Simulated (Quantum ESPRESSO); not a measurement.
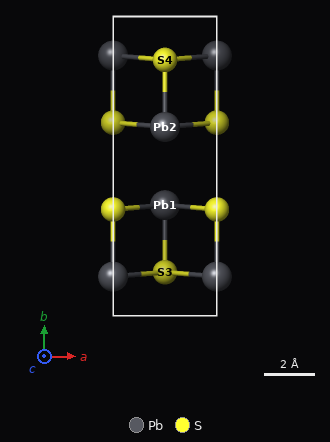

Fig. 1: The input geometry (ball-and-stick view of the cell 2 times as large as that of the calculation, set on its symmetry axes, along the c axis; atoms are numbered from 1 in the order of the input). Near neighbours in the crystal (not all of them lie inside the picture): Pb has 5 S at 2.69 to 2.99 Å; S has 5 Pb at 2.69 to 2.99 Å.

## PbS: relaxation of cell and atoms (part 1 of 2)

- system: PbS (4 atoms in the cell)
- method: Kohn-Sham DFT of a periodic cell, PBE with D3(BJ), PseudoDojo 0.4.1 SR PBE standard (Quantum ESPRESSO 7.5)

The structure derives from a Materials Project entry. The run did not end well.

## Input file
```
&CONTROL
  calculation = 'vc-relax'
  prefix = 'pwscf'
  outdir = './tmp'
  pseudo_dir = './pseudo'
  tprnfor = .true.
  tstress = .true.
  disk_io = 'low'
  nstep = 40
  forc_conv_thr = 0.0004
  etot_conv_thr = 1d-05
/
&SYSTEM
  ibrav = 0
  nat = 4
  ntyp = 2
  ecutwfc = 56
  nbnd = 28
  occupations = 'smearing'
  smearing = 'fd'
  degauss = 0.00367493
  vdw_corr = 'grimme-d3'
  dftd3_version = 4
/
&ELECTRONS
  conv_thr = 8d-10
  electron_maxstep = 120
  mixing_beta = 0.5
/
&IONS
  ion_dynamics = 'bfgs'
/
&CELL
  cell_dynamics = 'bfgs'
  press = 0
  press_conv_thr = 0.3
/
ATOMIC_SPECIES
Pb   207.2000 Pb.upf
S     32.0600 S.upf
CELL_PARAMETERS angstrom
   2.0799526950   -5.9912968650    0.0000000000
   2.0799526950    5.9912968650    0.0000000000
   0.0000000000    0.0000000000    4.2793209400
ATOMIC_POSITIONS angstrom
Pb     2.0799526950    4.4268092859    1.0698302350
Pb     2.0799526950   -4.4268092859    3.2094907050
S      2.0799526950    1.7399074789    1.0698302350
S      2.0799526950   -1.7399074789    3.2094907050
K_POINTS automatic
7 7 6 0 0 0
```

Run as:
```bash
OMP_NUM_THREADS=1 pw.x -in pw.in > pw.out
```

## Log
```
This program is part of the open-source Quantum ESPRESSO suite
     for quantum simulation of materials; please cite
         "P. Giannozzi et al., J. Phys.:Condens. Matter 21 395502 (2009);
         "P. Giannozzi et al., J. Phys.:Condens. Matter 29 465901 (2017);
         "P. Giannozzi et al., J. Chem. Phys. 152 154105 (2020);
          URL
     in publications or presentations arising from this work. More details at

     Message from routine setup:
     using ibrav=0 with symmetry is DISCOURAGED, use correct ibrav instead

     G-vector sticks info
     --------------------
     sticks:   dense  smooth     PW     G-vecs:    dense   smooth      PW
     Sum        1583    1583    483                40777    40777    6883

     Using Slab Decomposition

     bravais-lattice index     =            0
     lattice parameter (alat)  =      11.9848  a.u.
     unit-cell volume          =     719.7402 (a.u.)^3
     number of atoms/cell      =            4
     number of atomic types    =            2
     number of electrons       =        40.00
     number of Kohn-Sham states=           28
     kinetic-energy cutoff     =      56.0000  Ry
     charge density cutoff     =     224.0000  Ry
     scf convergence threshold =      8.0E-10
     mixing beta               =       0.5000
     number of iterations used =            8  plain     mixing
     energy convergence thresh.=      1.0E-05
     force convergence thresh. =      4.0E-04
     press convergence thresh. =      3.0E-01
     Exchange-correlation= PBE
                           (   1   4   3   4   0   0   0)
     nstep                     =           40

     celldm(1)=  11.984774  celldm(2)=   0.000000  celldm(3)=   0.000000
     celldm(4)=   0.000000  celldm(5)=   0.000000  celldm(6)=   0.000000

     crystal axes: (cart. coord. in units of alat)
               a(1) = (   0.327961  -0.944691   0.000000 )
               a(2) = (   0.327961   0.944691   0.000000 )
               a(3) = (   0.000000   0.000000   0.674752 )

     reciprocal axes: (cart. coord. in units 2 pi/alat)
               b(1) = (  1.524571 -0.529273  0.000000 )
               b(2) = (  1.524571  0.529273 -0.000000 )
               b(3) = ( -0.000000  0.000000  1.482027 )

     PseudoPot. # 1 for Pb read from file:
     Pb.upf
     Pseudo is Norm-conserving + core correction, Zval = 14.0
     Generated using ONCVPSP code by D. R. Hamann
     Using radial grid of 1678 points,  6 beta functions with:
                l(1) =   0
                l(2) =   0
                l(3) =   1
                l(4) =   1
                l(5) =   2
                l(6) =   2

     PseudoPot. # 2 for S  read from file:
     S.upf
     Pseudo is Norm-conserving + core correction, Zval =  6.0
     Generated using ONCVPSP code by D. R. Hamann
     Using radial grid of 1146 points,  6 beta functions with:
                l(1) =   0
                l(2) =   0
                l(3) =   1
                l(4) =   1
                l(5) =   2
                l(6) =   2

     atomic species   valence    mass     pseudopotential
     Pb               14.00   207.20000     Pb( 1.00)
     S                 6.00    32.06000     S ( 1.00)

      8 Sym. Ops., with inversion, found ( 4 have fractional translation)

   Cartesian axes

     site n.     atom                  positions (alat units)
         1        Pb     tau(   1) = (   0.3279612   0.6980071   0.1686879  )
         2        Pb     tau(   2) = (   0.3279612  -0.6980071   0.5060637  )
         3        S      tau(   3) = (   0.3279612   0.2743438   0.1686879  )
         4        S      tau(   4) = (   0.3279612  -0.2743438   0.5060637  )

     --------------------------------------------
     DFT-D3 Dispersion Correction (3-body terms):
     --------------------------------------------
       Reference C6 values for interpolation:

         atom   Coordination number   C6
         S          0.000           268.01
         S          0.995           261.99
         S          1.990           251.62
         Pb         0.000          1477.63
         Pb         0.938          1266.00
         Pb         1.936          1088.91
         Pb         2.908          1048.37
         Pb         3.910           910.57

       Values used:

         atom   Coordination number  R0_AB[au]  C6      C8
         Pb         4.483            4.041    910.59 144161.90
         Pb         4.483            4.041    910.59 144161.90
         S          3.609            3.128    251.62  12327.25
         S          3.609            3.128    251.62  12327.25

         Molecular C6 ( Ry / a.u.^6 ) =      8466.87

     number of k points=    64  Fermi-Dirac smearing, width (Ry)=  0.0037
                       cart. coord. in units 2pi/alat
        k(    1) = (   0.0000000   0.0000000   0.0000000), wk =   0.0068027
        k(    2) = (   0.0000000   0.0000000   0.2470045), wk =   0.0136054
        k(    3) = (   0.0000000   0.0000000   0.4940090), wk =   0.0136054
        k(    4) = (   0.0000000   0.0000000  -0.7410135), wk =   0.0068027
        k(    5) = (   0.2177958   0.0756105   0.0000000), wk =   0.0272109
        k(    6) = (   0.2177958   0.0756105   0.2470045), wk =   0.0544218
        k(    7) = (   0.2177958   0.0756105   0.4940090), wk =   0.0544218
        k(    8) = (   0.2177958   0.0756105  -0.7410135), wk =   0.0272109
        k(    9) = (   0.4355916   0.1512210   0.0000000), wk =   0.0272109
        k(   10) = (   0.4355916   0.1512210   0.2470045), wk =   0.0544218
        k(   11) = (   0.4355916   0.1512210   0.4940090), wk =   0.0544218
        k(   12) = (   0.4355916   0.1512210  -0.7410135), wk =   0.0272109
        k(   13) = (   0.6533874   0.2268315   0.0000000), wk =   0.0272109
        k(   14) = (   0.6533874   0.2268315   0.2470045), wk =   0.0544218
        k(   15) = (   0.6533874   0.2268315   0.4940090), wk =   0.0544218
        k(   16) = (   0.6533874   0.2268315  -0.7410135), wk =   0.0272109
        k(   17) = (   0.4355916   0.0000000   0.0000000), wk =   0.0136054
        k(   18) = (   0.4355916   0.0000000   0.2470045), wk =   0.0272109
        k(   19) = (   0.4355916   0.0000000   0.4940090), wk =   0.0272109
        k(   20) = (   0.4355916   0.0000000  -0.7410135), wk =   0.0136054
        k(   21) = (   0.6533874   0.0756105   0.0000000), wk =   0.0272109
        k(   22) = (   0.6533874   0.0756105   0.2470045), wk =   0.0544218
        k(   23) = (   0.6533874   0.0756105   0.4940090), wk =   0.0544218
        k(   24) = (   0.6533874   0.0756105  -0.7410135), wk =   0.0272109
        k(   25) = (   0.8711832   0.1512210   0.0000000), wk =   0.0272109
        k(   26) = (   0.8711832   0.1512210   0.2470045), wk =   0.0544218
        k(   27) = (   0.8711832   0.1512210   0.4940090), wk =   0.0544218
        k(   28) = (   0.8711832   0.1512210  -0.7410135), wk =   0.0272109
        k(   29) = (  -0.4355916  -0.3024420   0.0000000), wk =   0.0272109
        k(   30) = (  -0.4355916  -0.3024420   0.2470045), wk =   0.0544218
        k(   31) = (  -0.4355916  -0.3024420   0.4940090), wk =   0.0544218
        k(   32) = (  -0.4355916  -0.3024420  -0.7410135), wk =   0.0272109
        k(   33) = (  -0.2177958  -0.2268315   0.0000000), wk =   0.0272109
        k(   34) = (  -0.2177958  -0.2268315   0.2470045), wk =   0.0544218
        k(   35) = (  -0.2177958  -0.2268315   0.4940090), wk =   0.0544218
        k(   36) = (  -0.2177958  -0.2268315  -0.7410135), wk =   0.0272109
        k(   37) = (  -0.0000000  -0.1512210   0.0000000), wk =   0.0136054
        k(   38) = (  -0.0000000  -0.1512210   0.2470045), wk =   0.0272109
        k(   39) = (  -0.0000000  -0.1512210   0.4940090), wk =   0.0272109
        k(   40) = (  -0.0000000  -0.1512210  -0.7410135), wk =   0.0136054
        k(   41) = (   0.8711832   0.0000000   0.0000000), wk =   0.0136054
        k(   42) = (   0.8711832   0.0000000   0.2470045), wk =   0.0272109
        k(   43) = (   0.8711832   0.0000000   0.4940090), wk =   0.0272109
        k(   44) = (   0.8711832   0.0000000  -0.7410135), wk =   0.0136054
        k(   45) = (   1.0889790   0.0756105   0.0000000), wk =   0.0272109
        k(   46) = (   1.0889790   0.0756105   0.2470045), wk =   0.0544218
        k(   47) = (   1.0889790   0.0756105   0.4940090), wk =   0.0544218
        k(   48) = (   1.0889790   0.0756105  -0.7410135), wk =   0.0272109
        k(   49) = (  -0.2177958  -0.3780525   0.0000000), wk =   0.0272109
        k(   50) = (  -0.2177958  -0.3780525   0.2470045), wk =   0.0544218
        k(   51) = (  -0.2177958  -0.3780525   0.4940090), wk =   0.0544218
        k(   52) = (  -0.2177958  -0.3780525  -0.7410135), wk =   0.0272109
        k(   53) = (  -0.0000000  -0.3024420   0.0000000), wk =   0.0136054
        k(   54) = (  -0.0000000  -0.3024420   0.2470045), wk =   0.0272109
        k(   55) = (  -0.0000000  -0.3024420   0.4940090), wk =   0.0272109
        k(   56) = (  -0.0000000  -0.3024420  -0.7410135), wk =   0.0136054
        k(   57) = (   1.3067747   0.0000000   0.0000000), wk =   0.0136054
        k(   58) = (   1.3067747   0.0000000   0.2470045), wk =   0.0272109
        k(   59) = (   1.3067747   0.0000000   0.4940090), wk =   0.0272109
        k(   60) = (   1.3067747   0.0000000  -0.7410135), wk =   0.0136054
        k(   61) = (  -0.0000000  -0.4536630   0.0000000), wk =   0.0136054
        k(   62) = (  -0.0000000  -0.4536630   0.2470045), wk =   0.0272109
        k(   63) = (  -0.0000000  -0.4536630   0.4940090), wk =   0.0272109
        k(   64) = (  -0.0000000  -0.4536630  -0.7410135), wk =   0.0136054

     Dense  grid:    40777 G-vectors     FFT dimensions: (  60,  60,  40)

     Initial potential from superposition of free atoms

     starting charge      39.9956, renormalised to      40.0000
     Starting wfcs are   26 randomized atomic wfcs +    2 random wfcs

     Self-consistent Calculation

     iteration #  1     ecut=    56.00 Ry     beta= 0.50
     Davidson diagonalization with overlap
     ethr =  1.00E-02,  avg # of iterations =  4.0

     Threshold (ethr) on eigenvalues was too large:
     Diagonalizing with lowered threshold

     Davidson diagonalization with overlap
     ethr =  6.92E-04,  avg # of iterations =  1.7

     total energy              =    -325.83777487 Ry
     estimated scf accuracy    <       0.26832641 Ry

     iteration #  2     ecut=    56.00 Ry     beta= 0.50
     Davidson diagonalization with overlap
     ethr =  6.71E-04,  avg # of iterations =  2.0

     total energy              =    -325.90989385 Ry
     estimated scf accuracy    <       0.04886040 Ry

     iteration #  3     ecut=    56.00 Ry     beta= 0.50
     Davidson diagonalization with overlap
     ethr =  1.22E-04,  avg # of iterations =  2.1

     total energy              =    -325.91941395 Ry
     estimated scf accuracy    <       0.00296770 Ry

     iteration #  4     ecut=    56.00 Ry     beta= 0.50
     Davidson diagonalization with overlap
     ethr =  7.42E-06,  avg # of iterations =  5.8

     total energy              =    -325.91985403 Ry
     estimated scf accuracy    <       0.00074346 Ry

     iteration #  5     ecut=    56.00 Ry     beta= 0.50
     Davidson diagonalization with overlap
     ethr =  1.86E-06,  avg # of iterations =  2.2

     total energy              =    -325.91993592 Ry
     estimated scf accuracy    <       0.00000992 Ry

     iteration #  6     ecut=    56.00 Ry     beta= 0.50
     Davidson diagonalization with overlap
     ethr =  2.48E-08,  avg # of iterations =  3.6

     total energy              =    -325.91994087 Ry
     estimated scf accuracy    <       0.00000336 Ry

     iteration #  7     ecut=    56.00 Ry     beta= 0.50
     Davidson diagonalization with overlap
     ethr =  8.40E-09,  avg # of iterations =  2.0

     total energy              =    -325.91994159 Ry
     estimated scf accuracy    <       0.00000171 Ry

     iteration #  8     ecut=    56.00 Ry     beta= 0.50
     Davidson diagonalization with overlap
     ethr =  4.27E-09,  avg # of iterations =  2.0

     total energy              =    -325.91994185 Ry
     estimated scf accuracy    <       0.00000003 Ry

     iteration #  9     ecut=    56.00 Ry     beta= 0.50
     Davidson diagonalization with overlap
     ethr =  7.80E-11,  avg # of iterations =  4.0

     total energy              =    -325.91994187 Ry
     estimated scf accuracy    <       0.00000003 Ry

     iteration # 10     ecut=    56.00 Ry     beta= 0.50
     Davidson diagonalization with overlap
     ethr =  7.21E-11,  avg # of iterations =  2.0

     total energy              =    -325.91994187 Ry
     estimated scf accuracy    <          1.3E-09 Ry

[... 99 further cycles ...]
     iteration #  4     ecut=    56.00 Ry     beta= 0.50
     Davidson diagonalization with overlap
     ethr =  1.06E-10,  avg # of iterations =  1.0

     total energy              =    -325.92138129 Ry
     estimated scf accuracy    <          4.2E-09 Ry

     iteration #  5     ecut=    56.00 Ry     beta= 0.50
     Davidson diagonalization with overlap
     ethr =  1.05E-11,  avg # of iterations =  2.0

     total energy              =    -325.92138129 Ry
     estimated scf accuracy    <          2.3E-10 Ry

     iteration #  6     ecut=    56.00 Ry     beta= 0.50
     Davidson diagonalization with overlap
     ethr =  5.77E-13,  avg # of iterations =  3.5

     total energy              =    -325.92138129 Ry
     estimated scf accuracy    <          4.5E-11 Ry

     iteration #  7     ecut=    56.00 Ry     beta= 0.50
     Davidson diagonalization with overlap
     ethr =  1.12E-13,  avg # of iterations =  2.2

     total energy              =    -325.92138129 Ry
     estimated scf accuracy    <          1.1E-11 Ry

     iteration #  8     ecut=    56.00 Ry     beta= 0.50
     Davidson diagonalization with overlap
     ethr =  1.00E-13,  avg # of iterations =  1.2

     End of self-consistent calculation

          k = 0.0000 0.0000 0.0000 (  5093 PWs)   bands (ev):

    -8.1605  -8.0607  -8.0521  -8.0236  -7.9883  -7.9787  -7.9767  -7.9737
    -7.9724  -7.9111  -4.8277  -2.9544   1.5793   2.3651   3.8738   5.1851
     5.9511   6.5046   6.7337   7.6744  12.8245  12.9949  13.2534  13.7858
    14.2996  14.3210  14.4134  15.3758

          k = 0.0000 0.0000 0.2471 (  5105 PWs)   bands (ev):

    -8.1425  -8.0571  -8.0534  -8.0142  -7.9966  -7.9951  -7.9830  -7.9612
    -7.9599  -7.9231  -4.6679  -2.9652   1.1092   1.9828   4.0375   5.6838
     6.1507   6.6800   7.0959   7.5110  12.2559  12.5272  12.7595  13.1065
    13.4005  13.7004  14.3467  16.1438

          k = 0.0000 0.0000 0.4942 (  5111 PWs)   bands (ev):

    -8.1059  -8.0606  -8.0373  -8.0156  -8.0147  -7.9940  -7.9774  -7.9529
    -7.9522  -7.9521  -4.2185  -3.1247   0.5026   1.1857   4.5725   6.0638
     6.6670   7.0663   7.5445   7.8509  10.9130  10.9831  11.3737  11.9301
    13.3317  13.3832  15.7978  17.2737

          k = 0.0000 0.0000-0.7414 (  5100 PWs)   bands (ev):

    -8.0777  -8.0777  -8.0233  -8.0233  -8.0000  -8.0000  -7.9747  -7.9747
    -7.9500  -7.9500  -3.6081  -3.6081   0.5466   0.5466   5.3744   5.3744
     7.1517   7.1517   8.2393   8.2393  10.0672  10.0672  11.0335  11.0335
    13.3557  13.3557  18.1702  18.1702

          k = 0.2202 0.0777 0.0000 (  5106 PWs)   bands (ev):

    -8.1472  -8.0579  -8.0457  -8.0132  -7.9898  -7.9857  -7.9851  -7.9773
    -7.9710  -7.9134  -4.6900  -2.9658   1.2702   2.0004   4.1001   5.3787
     6.0984   6.8400   6.9156   7.6678  11.6298  12.8786  12.9771  13.4492
    13.5743  13.8989  14.7846  15.6515

          k = 0.2202 0.0777 0.2471 (  5109 PWs)   bands (ev):

    -8.1335  -8.0564  -8.0460  -8.0084  -8.0042  -7.9938  -7.9832  -7.9708
    -7.9611  -7.9241  -4.5301  -2.9656   1.0095   1.7546   4.2715   5.1046
     6.2315   6.8291   7.5793   7.6811  11.1921  11.5834  12.5063  13.0890
    13.7726  13.9142  15.3079  16.3425

          k = 0.2202 0.0777 0.4942 (  5098 PWs)   bands (ev):

    -8.1073  -8.0631  -8.0379  -8.0217  -8.0126  -7.9863  -7.9780  -7.9638
    -7.9573  -7.9436  -4.0887  -3.0859   0.5853   1.1662   4.7630   5.3211
     6.2485   6.7242   7.6262   7.8385  10.4919  10.9170  12.3646  12.6858
    13.1838  13.4408  16.4238  17.1141

          k = 0.2202 0.0777-0.7414 (  5098 PWs)   bands (ev):

    -8.0846  -8.0846  -8.0285  -8.0285  -7.9987  -7.9987  -7.9700  -7.9700
    -7.9515  -7.9515  -3.5119  -3.5119   0.6325   0.6325   5.4055   5.4055
     6.4439   6.4439   7.3666   7.3666  10.9528  10.9528  12.0232  12.0232
    13.1793  13.1793  17.7207  17.7207

          k = 0.4404 0.1553 0.0000 (  5088 PWs)   bands (ev):

    -8.1148  -8.0519  -8.0379  -8.0060  -8.0043  -7.9910  -7.9855  -7.9792
    -7.9699  -7.9194  -4.3039  -3.0323   0.5663   1.3440   4.7589   5.9178
     6.5498   7.0824   7.3122   7.8901  10.3794  11.4968  11.5790  12.4035
    12.4056  14.0592  15.7782  16.1939

          k = 0.4404 0.1553 0.2471 (  5102 PWs)   bands (ev):

    -8.1126  -8.0556  -8.0443  -8.0146  -8.0050  -7.9898  -7.9811  -7.9724
    -7.9688  -7.9262  -4.1499  -3.0022   0.6212   1.3161   4.8528   4.9494
     6.0952   7.1760   7.5516   7.8506  10.4372  10.7546  11.6983  13.0297
    13.4400  13.8328  15.8340  16.4885

          k = 0.4404 0.1553 0.4942 (  5090 PWs)   bands (ev):

    -8.1146  -8.0825  -8.0489  -8.0203  -8.0018  -7.9864  -7.9699  -7.9658
    -7.9614  -7.9378  -3.7470  -3.0187   0.7174   1.1420   4.3928   5.2463
     5.4821   6.3337   6.8232   7.2968  11.2649  11.8049  12.0536  13.0128
    13.6227  14.0185  16.0956  17.0694

          k = 0.4404 0.1553-0.7414 (  5082 PWs)   bands (ev):

    -8.1096  -8.1096  -8.0368  -8.0368  -7.9908  -7.9908  -7.9623  -7.9623
    -7.9495  -7.9495  -3.2826  -3.2826   0.8719   0.8719   4.8214   4.8214
     5.7258   5.7258   6.5652   6.5652  12.0628  12.0628  12.8288  12.8288
    13.6495  13.6495  16.5276  16.5276

          k = 0.6605 0.2330 0.0000 (  5074 PWs)   bands (ev):

    -8.0796  -8.0474  -8.0470  -8.0197  -8.0146  -7.9901  -7.9892  -7.9695
    -7.9565  -7.9253  -3.7805  -3.2581  -0.0096   0.9152   5.6751   6.5621
     6.6236   7.1664   7.5608   8.1261   9.9324  10.3483  10.4462  11.3567
    11.5816  13.9600  16.3895  17.0480

          k = 0.6605 0.2330 0.2471 (  5085 PWs)   bands (ev):

    -8.0902  -8.0683  -8.0530  -8.0112  -8.0020  -8.0009  -7.9828  -7.9751
    -7.9496  -7.9276  -3.6507  -3.1826   0.1642   1.0335   5.2715   5.7858
     6.0789   6.7639   6.9896   7.6384  10.5717  10.8964  11.1766  12.1057
    12.9629  13.7422  15.7630  16.6692

          k = 0.6605 0.2330 0.4942 (  5099 PWs)   bands (ev):

    -8.1217  -8.1073  -8.0567  -8.0196  -7.9899  -7.9898  -7.9788  -7.9611
    -7.9437  -7.9337  -3.3450  -3.0530   0.6306   1.2554   4.1835   4.8627
     5.3503   5.6841   6.6417   7.0486  11.1661  12.3847  12.4142  13.1041
    13.9290  14.2016  15.6578  16.3364

          k = 0.6605 0.2330-0.7414 (  5098 PWs)   bands (ev):
```

Cost: the PBE+D3(BJ) cell relaxation behind this (4 atoms in its input) was stopped at its time limit after 40 min of wall time on one thread of Arm Neoverse V1. The host was shared with other jobs, which can slow a run.
